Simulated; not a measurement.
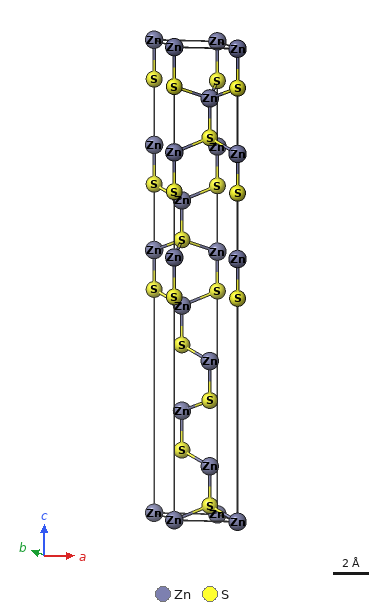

The crystal in a ball-and-stick representation, seen slightly off an axis. The conventional unit cell is drawn as a box.

ZnS, space group R3m (No. 160), a = 3.775 Å, b = 3.775 Å, c = 27.826 Å, α = 90.00°, β = 90.00°, γ = 120.00°. The structure was taken from a structure listed in the Materials Project. The cell was then strained or its atoms displaced on purpose. It was run through an electronic-structure code as a DFT input.

This one geometry was computed with an electronic-structure code (DFT, plane waves, PAW) at three levels of theory: PBE, r2SCAN and HSE06. It was relaxed with r2SCAN and then strained.

**Which level gives the highest pressure at this volume, and what does that say about its equilibrium volume?**

Highest: PBE (4.4 GPa) and HSE06 (4.0 GPa), which points to the largest equilibrium volume. Lowest, with the smallest volume: r2SCAN (2.2 GPa). Levels within 0.5 GPa of each other can't be told apart.

**How does the band gap change with the level of theory?**

PBE: a gap of 2.30 eV, direct; r2SCAN: a gap of 2.88 eV, direct; HSE06: a gap of 3.56 eV, direct.

**Collect the results in a table.**

| level | cutoff (eV) | k-mesh of the run's cell | gap (eV) | pressure (GPa) |
| --- | --- | --- | --- | --- |
| PBE | 420 | 8×8×8 | 2.30 | 4.4 |
| r2SCAN | 500 | 8×8×8 | 2.88 | 2.2 |
| HSE06 | 420 | 4×4×4 | 3.56 | 4.0 |

Gaps are taken on the k-mesh, the band path or extra points of each run.

Wall times with 6 atoms in the input: PBE single point, 13 s; r2SCAN single point, 32 s; HSE06 single point, 3.4 min. They ran on 4 threads of Arm Neoverse N1. Launch command: `dft run input.yaml --threads 4 --pin off --max-ram 4608MiB --backend cpu --events-out ev --progress --plain --runs-dir out`. Each time covers all that its run computed. The hosts were shared with other jobs. The program was a development build.
